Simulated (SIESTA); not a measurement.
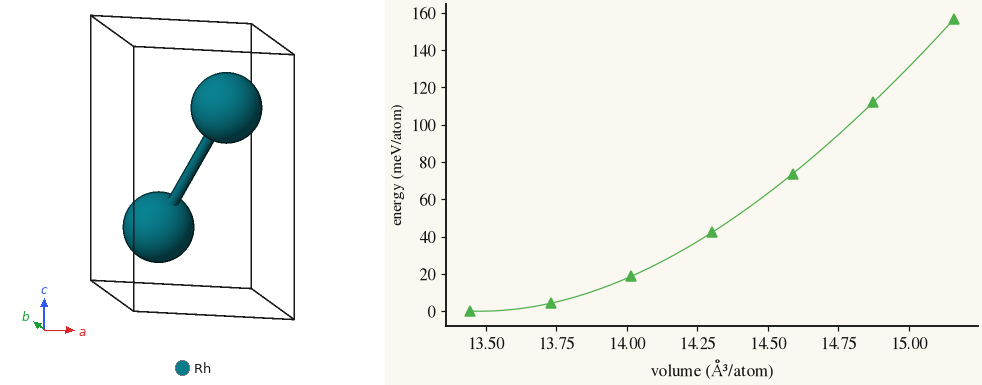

The plot gives the computed energy against volume for Rh, space group P6_3/mmc (No. 194). The conventional cell is drawn beside the plot.

Structure:
```xyz
2
Lattice="2.7310 0.0000 0.0000 -1.3655 2.3651 0.0000 0.0000 0.0000 4.4285" Properties=species:S:1:pos:R:3 pbc="T T T"
Rh    0.0000    1.5767    1.1071
Rh    1.3655    0.7884    3.3214
```

Computed with SIESTA 5.4.2: DFT in numerical atomic orbitals with pseudopotentials, no spin polarisation; energies at scaled volumes of the given cell, shape and fractions fixed, counted from the fit's minimum, third-order Birch-Murnaghan fit. Level: LDA.

```json
{"setting": "k mesh", "value": "11×11×6"}
{"setting": "occupations", "value": "Fermi–Dirac"}
{"setting": "smearing width", "value": "0.05 eV"}
{"setting": "potentials", "value": "PseudoDojo 0.4 standard, converted to PSML, two zetas on semicore shells"}
{"setting": "program settings", "value": "basis DZP, mesh cutoff 800 Ry"}
```

This calculation gives: equilibrium volume 13.48 Å³/atom and bulk modulus 304 GPa.

Now the level changes from LDA to PBEsol. How do these quantities change?

The equilibrium volume rises from 13.48 to 13.76 Å³/atom (+2.1 %) and the bulk modulus falls from 304 to 288 GPa (−5.3 %).

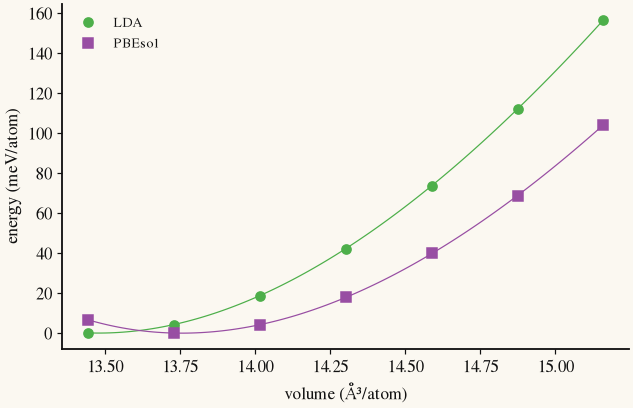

The two results together.

For LDA, limits of the calculation: the fit and the printed pressures may not fully agree, or the minimum may lie near the end of the range; mulliken charges mean little with such far-reaching orbitals; the atomic fractions, and in a volume scan the shape, are frozen while scaling, which makes layered, chain and framework solids too stiff.

For PBEsol, limits of the calculation: mulliken charges mean little with such far-reaching orbitals; the atomic fractions, and in a volume scan the shape, are frozen while scaling, which makes layered, chain and framework solids too stiff.

V0 and the bulk modulus come from third-order Birch–Murnaghan fits.

Wall-clock times with 2 atoms in the input: LDA single point (7 runs), 31 to 43 s each; PBEsol single point (7 runs), 79 s to 2.4 min each; LDA equation of state, 4.3 min; PBEsol equation of state, 13 min. They ran on one thread of AMD EPYC 9R45 (Zen 5) or Intel Xeon Platinum 8488C (Sapphire Rapids). The times give a sense of scale, and aren't a controlled comparison. The hosts were shared with other jobs.
